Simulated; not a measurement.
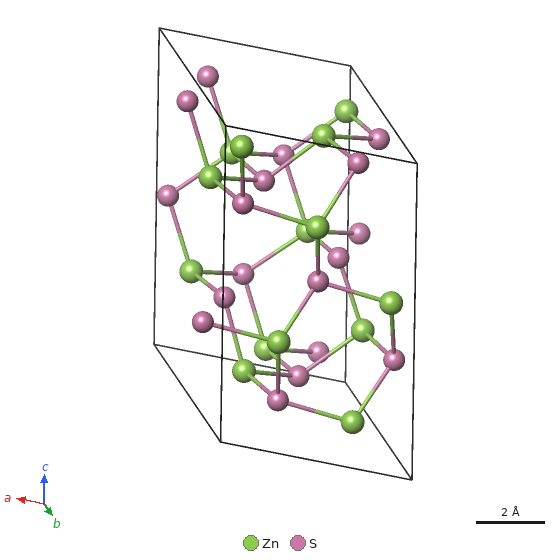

Drawn in the ball-and-stick manner and seen from a general direction. The edges of the supercell are marked. The host is ZnS, in a cell of 30 sites, and the cell carries a charge of -1.

> Where does the cell differ from the host, and how?

A zinc vacancy. Around the empty site lie four S at about 2.3 Å.

Calculation details: DFT PBE, scalar-relativistic, plane waves, PAW; plane-wave cutoff 420 eV, a 2×2×2 k-point grid, Gaussian smearing of 0.01 eV, collinear spins.

> Is a magnetic moment found?

Yes, a net moment of 0.3 μB per cell in this solution, though bands are partly filled on the k-mesh, so it needn't be a moment of the defect.

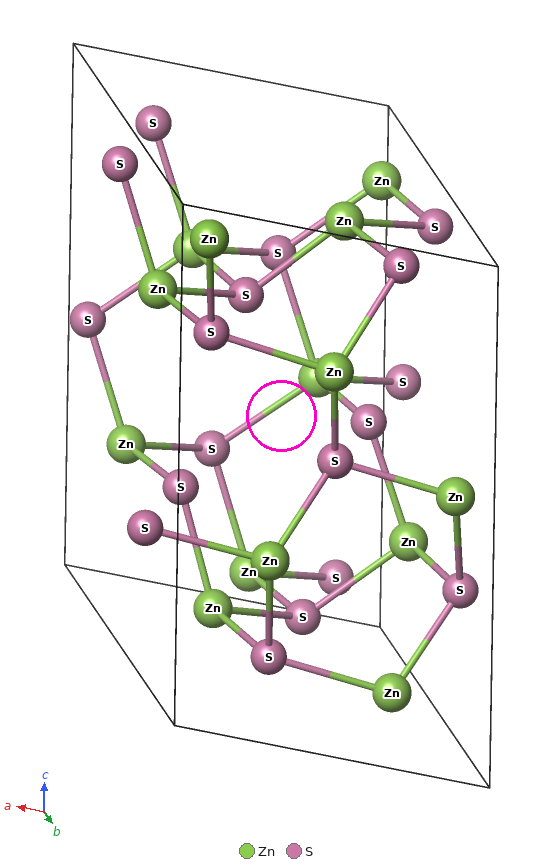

The same cell with a ring at the defect's site.

The atoms were relaxed in the host's cell with DFT PBE, scalar-relativistic, plane waves, PAW.

Timing: the PBE relaxation behind this (29 atoms in its input) took 2.4 min of wall time on 4 threads of Arm Neoverse V2, with a peak memory of 2.8 GiB. The machine was shared, so the time is rough. The program was a development build.
